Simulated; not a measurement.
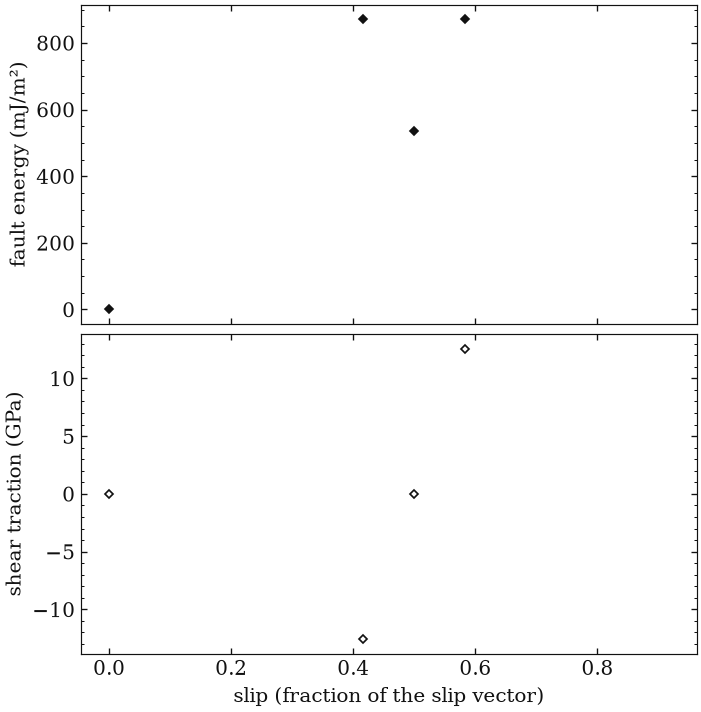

The picture above shows the fault energy and shear traction against slip for ScAl₃, space group Pm-3m (No. 221).

The given structure:
```xyz
12
Lattice="0.0000 -4.1053 0.0000 0.0000 0.0000 -4.1053 12.3160 0.0000 0.0000" Properties=species:S:1:pos:R:3 pbc="T T T"
Sc   11.2895   -4.1053   -4.1053
Sc    3.0788   -4.1053   -4.1053
Sc    7.1841   -4.1053   -4.1053
Al    1.0261    0.0000   -2.0527
Al    5.1315    0.0000   -2.0527
Al    9.2368    0.0000   -2.0527
Al   11.2895   -2.0527   -2.0527
Al    3.0788   -2.0527   -2.0527
Al    7.1841   -2.0527   -2.0527
Al    1.0261   -2.0527    0.0000
Al    5.1315   -2.0527    0.0000
Al    9.2368   -2.0527    0.0000
```

Calculation: rigid slide of a crystal across a plane by tilting cell vector c, one fault a cell, unrelaxed, by plane-wave density functional theory with PAW datasets, free energies less that of the undisturbed cell; scalar-relativistic. Level: PBE, no spin polarisation.

```tsv
setting	value
wave cutoff	420 eV
k mesh	11×11×4
occupations	Gaussian
smearing width	0.15 eV
k shift	(0, 0, 0) (mesh steps)
start	relaxed
height of the cut	0 (fraction of cell vector c)
slip vector	(1, -1) (multiples of cell vectors a and b)
```

The points at slip 0.5833, 0.6667, 0.75, 0.8333 and 0.9167 follow from computed ones by symmetry.

The points at slip 0.0833, 0.1667, 0.2500, 0.3333, 0.6667, 0.7500, 0.8333 and 0.9167 are left out of the plot. What values does the calculation give there?

```json
{"slip (fraction of the slip vector)": "0.0833", "fault energy (mJ/m²)": "374.2", "shear traction (GPa)": "14.38"}
{"slip (fraction of the slip vector)": "0.1667", "fault energy (mJ/m²)": "1188.1", "shear traction (GPa)": "16.27"}
{"slip (fraction of the slip vector)": "0.2500", "fault energy (mJ/m²)": "1709.2", "shear traction (GPa)": "3.80"}
{"slip (fraction of the slip vector)": "0.3333", "fault energy (mJ/m²)": "1519.0", "shear traction (GPa)": "-10.93"}
{"slip (fraction of the slip vector)": "0.6667", "fault energy (mJ/m²)": "1519.0", "shear traction (GPa)": "10.93"}
{"slip (fraction of the slip vector)": "0.7500", "fault energy (mJ/m²)": "1709.2", "shear traction (GPa)": "-3.80"}
{"slip (fraction of the slip vector)": "0.8333", "fault energy (mJ/m²)": "1188.1", "shear traction (GPa)": "-16.27"}
{"slip (fraction of the slip vector)": "0.9167", "fault energy (mJ/m²)": "374.2", "shear traction (GPa)": "-14.38"}
```

Timing: 7 of the runs behind this (PBE single point; inputs of 12 atoms) needed 20 to 67 s of wall time each (median 47 s), on 2 threads of Arm Neoverse V1. Launch command: `dft run input.yaml --threads 2 --pin off --max-ram 5120MiB --backend cpu --events-out ev --progress --plain --runs-dir out`. The hosts were shared, and the program was a development build.
